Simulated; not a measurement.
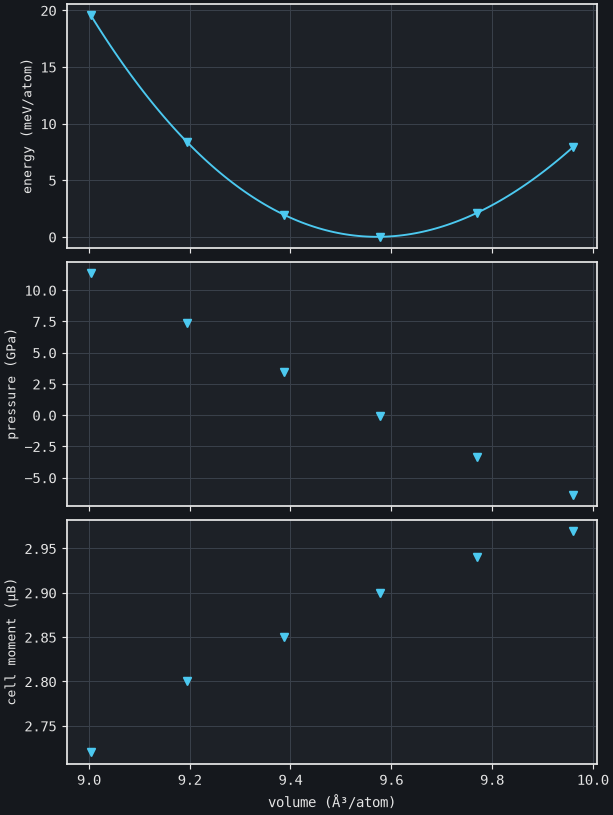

Computed with an electronic-structure code: all-electron LAPW DFT, collinear spins; energies at scaled volumes of the given cell, shape and fractions fixed, counted from the fit's minimum, third-order Birch-Murnaghan fit. Level: PBE, collinear spin.

- k mesh: 11×11×11
- occupations: Fermi–Dirac
- smearing width: 0.05 eV
- potentials: all electron LAPW, scalar relativistic
- program settings: basis error eV/atom 0.0005

Cell as given: a = 2.996 Å, b = 2.996 Å, c = 2.996 Å, α = 60.33°, β = 60.33°, γ = 60.33°; 2 atoms.

Figure. Energy, pressure and cell moment against volume for CoO, space group R-3m (No. 166).

A third-order Birch–Murnaghan fit gives V0 = 9.57 Å³/atom, B0 = 170 GPa and B′ = 3.3. The energy is 19.58 meV/atom at volume 9.0035 Å³/atom and 7.93 meV/atom at 9.9613 Å³/atom; the lowest computed point is at volume 9.5781 Å³/atom (0.01 meV/atom), and no other minimum shows among the points. The pressure falls from 11.38 GPa at volume 9.0035 Å³/atom to −6.36 GPa at 9.9613 Å³/atom, and changes sign near 9.57 Å³/atom. The cell moment rises from 2.72 μB at volume 9.0035 Å³/atom to 2.97 μB at 9.9613 Å³/atom.

Limits of the calculation: the atomic fractions, and in a volume scan the shape, are frozen while scaling, which makes layered, chain and framework solids too stiff.

Cost: the PBE equation of state behind this (2 atoms in its input) took 3.3 min (wall time) on 2 threads of AMD EPYC 7R43 (Zen 3). The host was shared, so the time is rough. The program was a development build.
